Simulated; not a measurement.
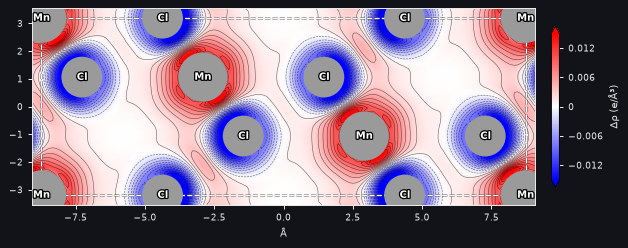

MnCl2: difference of two self-consistent densities at the same geometry, ρ(PBEsol) − ρ(r2SCAN), on the (110) plane of the conventional cell. Grey discs cover the cores, where the PAW densities can't be compared. Cores are masked to 0.9 Å (Mn) and 0.7 Å (Cl).

Space group R-3m; not relaxed (largest force 0.6 eV/Å); spin-polarised.

Both runs: unnamed code, scalar-relativistic, plane waves and PAW, cutoffs of 420 and 500 eV, same k-points and PAW files (made with PBE).

Question: What differs between the two levels of theory?

Answer: Against r2SCAN, and outside the masked cores, the largest gain lies at the edge of the masked core of Mn, and the largest loss lies at the edge of the masked core of Cl.
- Bader charges are Mn +1.43 and Cl −0.71 e with r2SCAN and Mn +1.32 and Cl −0.66 e with PBEsol.
- At this volume the pressure is −2 GPa with r2SCAN and −3 GPa with PBEsol.
- The gap on the mesh is 2.88 eV with r2SCAN and 1.65 eV with PBEsol.
- The integrated |spin density| goes from 5.0 to 5.0 μB in the cell of the calculation.

Time and hardware: of two timed runs behind this (inputs of 3 atoms), the shorter needed 64 s of wall time and the longer 2.5 min, on 2 threads of Arm Neoverse N1. The hosts were shared, so the times are rough. The program was a development build.
